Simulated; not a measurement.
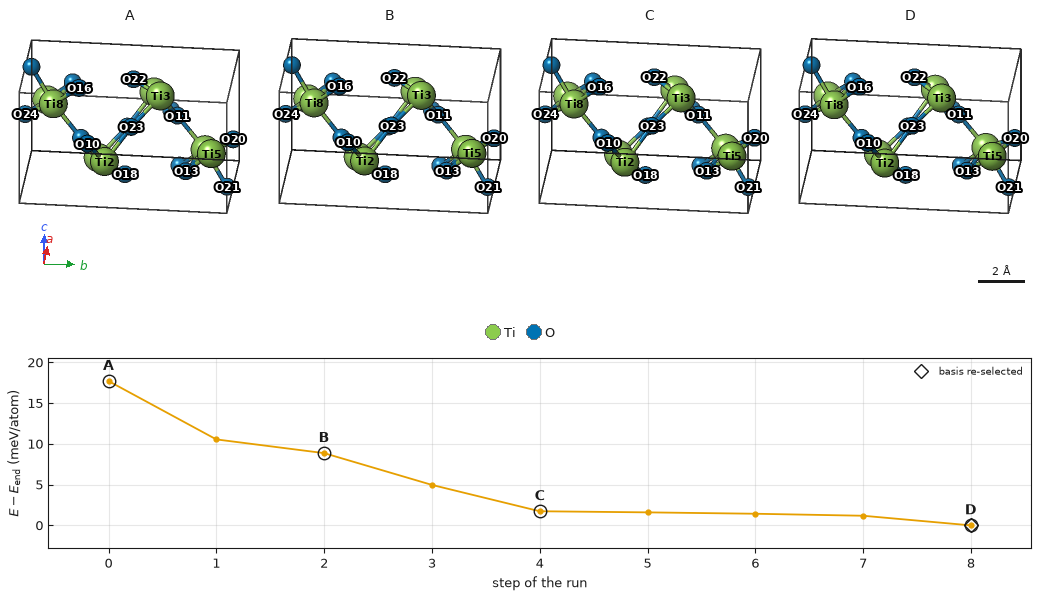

Frames of a relaxation of solid TiO₂ (set up in Pbca) (coarse preliminary run), marked on the history of the run. A ball-and-stick model of the cell of the calculation, seen from a free direction.

The calculation used an electronic-structure code, DFT PBE, scalar-relativistic, plane waves, PAW. (plane-wave cutoff 420 eV; k-point mesh 4 × 2 × 4; occupations gaussian; smearing width 0.1 eV; no spin polarisation; cell and atoms relaxed; force threshold 0.05 eV/Å; at most 80 steps)

Question: Describe the path.

Answer: The largest moves relative to the cell, 0.13 Å, are those of Ti atoms. Largest moves by element: Ti 0.13 Å, O 0.04 Å. Cell: a 5.145 → 5.169 Å (+0.5 %), b 9.185 → 9.255 Å (+0.8 %), c 5.447 → 5.501 Å (+1.0 %). Volume +2.2 %. Near-neighbour distances that change, for instance: Ti–Ti 2.974 → 3.115 Å, O–Ti 1.987 → 2.097 Å, O–Ti 1.933 → 2.026 Å, O–Ti 1.924 → 2.015 Å. Bond angles that change, for instance: Ti–O–Ti 127.6° → 123.4°, Ti–O–Ti 97.1° → 101.3°. The space group stays Pbca (No. 61). The energy falls by 17.7 meV per atom in 7 accepted moves (8 points after the start). The largest force component goes from 0.68 to 0.0048 eV/Å. Pressure: 5.39 GPa at the start and 0.21 GPa at the end. At 1 point the geometry stayed and the basis and grid were re-selected for the new cell (energy shift of 1.2 meV per atom at most each time). Cost: 3.8 min on 4 threads of Intel(R) Xeon(R) Processor @ 2.50GHz (Skylake/Cascade Lake) (shared host), peak memory 1.3 GiB. Energy changes below include the shifts from bases selected anew. From step 0 to 2: Ti atoms move most (0.03 Å), volume +2.5 %, energy −8.8 meV per atom. From step 2 to 4: Ti atoms move most (0.10 Å), volume −0.4 %, energy −7.1 meV per atom. From step 4 to 8: Ti atoms move most (0.04 Å), volume +0.1 %, energy −1.7 meV per atom.
